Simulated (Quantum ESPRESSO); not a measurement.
# Energy of CaB₂ along an even scaling of the cell

System: CaB₂ (3 atoms in the cell).
Method: Kohn-Sham DFT of a periodic cell, PBE, SSSP 1.3 efficiency PBE, no spin polarisation (Quantum ESPRESSO 7.5).

The 7 runs differ only in the geometry, by an even scaling of the cell at fixed fractional positions. The structure derives from a Materials Project entry.

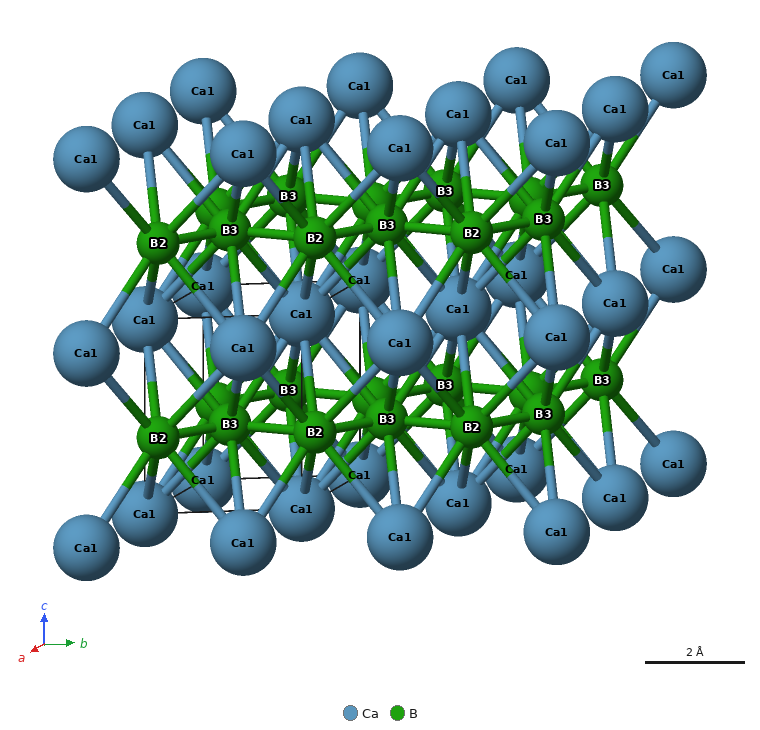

Figure 1. The structure of run 4 (ball-and-stick view of the cell of the calculation, repeated 2 × 3 × 2, seen slightly off an axis; atoms are numbered from 1 in the order of the input).

**The input of run 4**
```
&CONTROL
  calculation = 'scf'
  prefix = 'pwscf'
  outdir = './tmp'
  pseudo_dir = './pseudo'
  tprnfor = .true.
  tstress = .true.
  disk_io = 'low'
/
&SYSTEM
  ibrav = 0
  nat = 3
  ntyp = 2
  ecutwfc = 55
  ecutrho = 440
  nbnd = 14
  occupations = 'smearing'
  smearing = 'fd'
  degauss = 0.00367493
/
&ELECTRONS
  conv_thr = 6d-10
  electron_maxstep = 120
  mixing_beta = 0.5
/
ATOMIC_SPECIES
Ca    40.0780 Ca_pbe_v1.uspp.F.UPF
B     10.8100 b_pbe_v1.4.uspp.F.UPF
CELL_PARAMETERS angstrom
   3.2264302843    0.0000000000    0.0000000000
  -1.6132151421    2.7941705897    0.0000000000
   0.0000000000    0.0000000000    4.0673920000
ATOMIC_POSITIONS crystal
Ca     0.0000000000    0.0000000000    0.0000000000
B      0.6666666667    0.3333333333    0.5000000000
B      0.3333333333    0.6666666667    0.5000000000
K_POINTS automatic
9 9 7 0 0 0
```

**File pp_density.in of run 4**
```
&INPUTPP
  prefix = 'pwscf'
  outdir = './tmp'
  filplot = 'density.dat'
  plot_num = 0
/
&PLOT
  nfile = 1
  filepp(1) = 'density.dat'
  iflag = 3
  output_format = 6
  fileout = 'density.cube'
/
```

**File pp_potential.in of run 4**
```
&INPUTPP
  prefix = 'pwscf'
  outdir = './tmp'
  filplot = 'potential.dat'
  plot_num = 11
/
&PLOT
  nfile = 1
  filepp(1) = 'potential.dat'
  iflag = 3
  output_format = 6
  fileout = 'potential.cube'
/
```

Command:
```bash
OMP_NUM_THREADS=1 pw.x -in pw.in > pw.out
OMP_NUM_THREADS=1 pp.x -in pp_density.in > pp_density.out
OMP_NUM_THREADS=1 pp.x -in pp_potential.in > pp_potential.out
```

Run 3 has the same physical settings and fractional positions; its lattice vectors (Å) are:
```
   3.204776    0.000000    0.000000
  -1.602388    2.775417    0.000000
   0.000000    0.000000    4.040093
```

**Results, with one run withheld**

| run | volume per atom (Å³) | free energy per atom, from the lowest run given (meV) | pressure (GPa) |
| --- | --- | --- | --- |
| 1 | 11.489 | 15.99 | 7.75 |
| 2 | 11.734 | 6.39 | 4.73 |
| 3 | 11.978 | ? | ? |
| 4 | 12.223 | 0.00 | −0.52 |
| 5 | 12.467 | 2.46 | −2.80 |
| 6 | 12.712 | 8.24 | −4.88 |
| 7 | 12.956 | 17.05 | −6.76 |

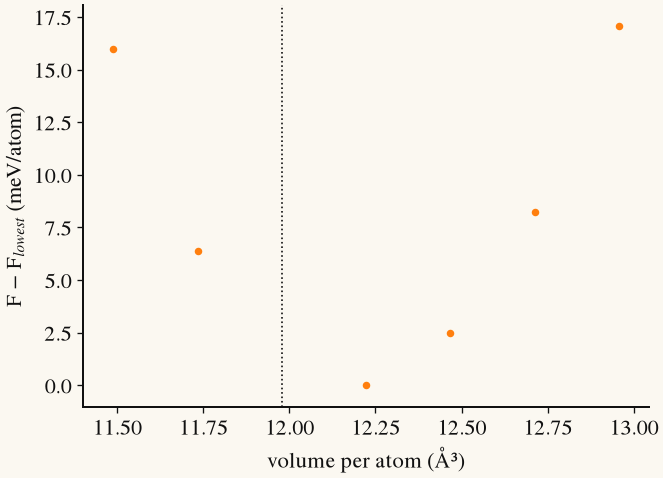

Figure 2. Free energy per atom of the runs given; the dotted line marks run 3.

Estimate the energy of run 3 from the others.

A cubic polynomial in V^(−2/3) (the Birch–Murnaghan form), fitted to the 6 runs given, misses them by at most 0.01 meV per atom. With x = V^(−2/3) − 0.18823 Å⁻², it reads F = 0.082274 − 405.99 x + 2.9063e+05 x² − 3.33e+05 x³ (meV per atom). At run 3 it gives 1.20 meV per atom, and the run itself gives 1.19. The slope of the fit gives a pressure −dF/dV of 2.06 GPa there, and the run prints 1.98 GPa. The two needn't agree exactly: the fit is approximate, and the printed stress carries an error of its own. The fit has its minimum at 12.177 Å³ per atom, where V d²F/dV² gives 121 GPa. Cell shape and fractional positions are held, so this is the stiffness under even scaling; the relaxed bulk modulus wasn't computed.

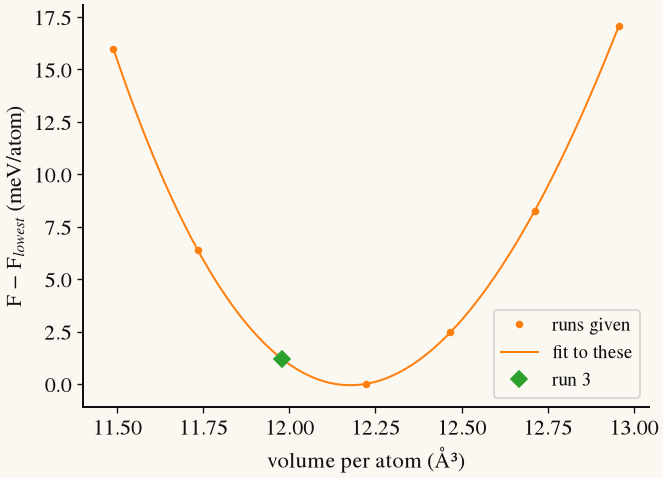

Figure 3. The fit and the withheld run.

**Some lines of the output (run 3)**
```
[...]
     number of k points=    48  Fermi-Dirac smearing, width (Ry)=  0.0037
     total energy              =     -87.68098284 Ry
     total energy              =     -87.73420075 Ry
     total energy              =     -87.74255885 Ry
     total energy              =     -87.74283744 Ry
     total energy              =     -87.74284795 Ry
     total energy              =     -87.74284857 Ry
     total energy              =     -87.74284862 Ry
     total energy              =     -87.74284863 Ry
     the Fermi energy is     9.5799 ev
!    total energy              =     -87.74284863 Ry
     The total energy is F=E-TS. E is the sum of the following terms:
     Computing stress (Cartesian axis) and pressure
          total   stress  (Ry/bohr**3)                   (kbar)     P=       19.79
```

Cost: 7 timed runs behind this (PBE single point; inputs of 3 atoms) took 18 to 21 s of wall time each (median 19 s), on one thread of Arm Neoverse V1. The hosts were shared with other jobs, which can slow a run.
